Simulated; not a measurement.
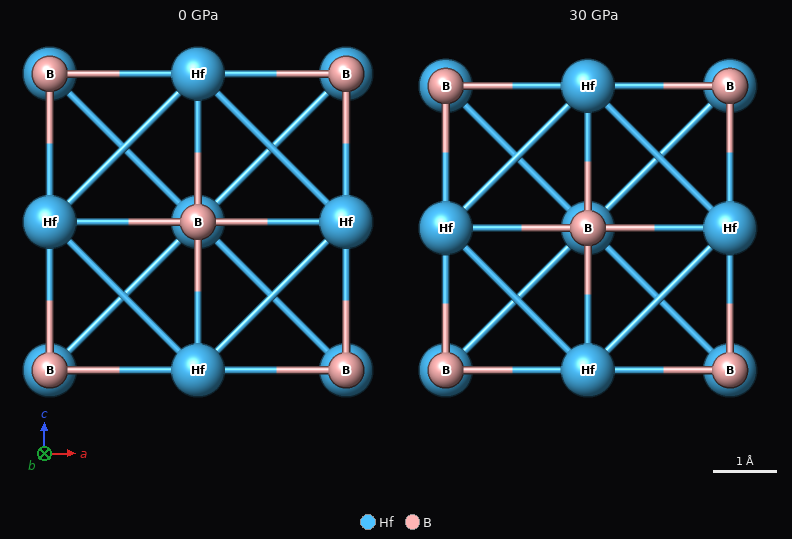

Crystalline HfB (set up in Fm-3m), relaxed (cell and atoms) at several target pressures. The picture shows the first and the last member. A ball-and-stick model of the conventional cell (4 times the calculation's cell), seen along the b axis. Lengths and directions refer to the drawn axes.

Computed with an electronic-structure code: LDA, built-in PAW. (plane-wave cutoff 420 eV; k-point mesh 10 × 10 × 10; occupations fermi-dirac; smearing width 0.05 eV; no spin polarisation; cell and atoms relaxed; force threshold 0.01 eV/Å)

| pressure (GPa) | volume (Å³/atom) | a (Å) |
| --- | --- | --- |
| 0 | 13.376 | 4.748 |
| 2 | ? | ? |
| 5 | 13.040 | 4.707 |
| 10 | 12.741 | 4.671 |
| 20 | 12.228 | 4.608 |
| 30 | 11.794 | 4.553 |

**Estimate the missing row from the others, and compare with the calculation.**

Murnaghan's form V = V₀(1 + B′P/B₀)^(−1/B′), with V₀ = 13.376 Å³ from the row at zero pressure, fits the other rows with B₀ = 188 GPa and B′ = 3.62 (largest miss 0.003 Å³). At 2 GPa it gives 13.376 × (1 + 3.62 × 2/188)^(−1/3.62) = 13.237 Å³ per atom. The calculation gives 13.239 Å³/atom (a = 4.731 Å). The estimate is 0.002 Å³/atom too low. From the first member to the last: Hf–Hf 3.357 → 3.219 Å, B–Hf 2.374 → 2.276 Å.

The whole series:

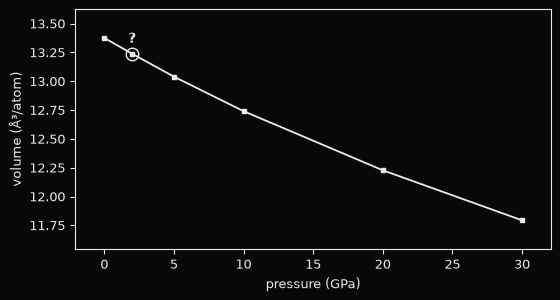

Whether another phase lies lower wasn't checked.

Time and hardware: 6 timed runs behind this (LDA cell relaxation; inputs of 2 atoms) needed 2.8 to 5.1 s of wall time each (median 4.1 s), on 2 threads of Arm Neoverse V2. Launch command: `dft run input.yaml --threads 2 --pin off --max-ram 5632MiB --backend cpu --events-out ev --progress --plain --runs-dir out`. The hosts were shared, and the program was a development build.
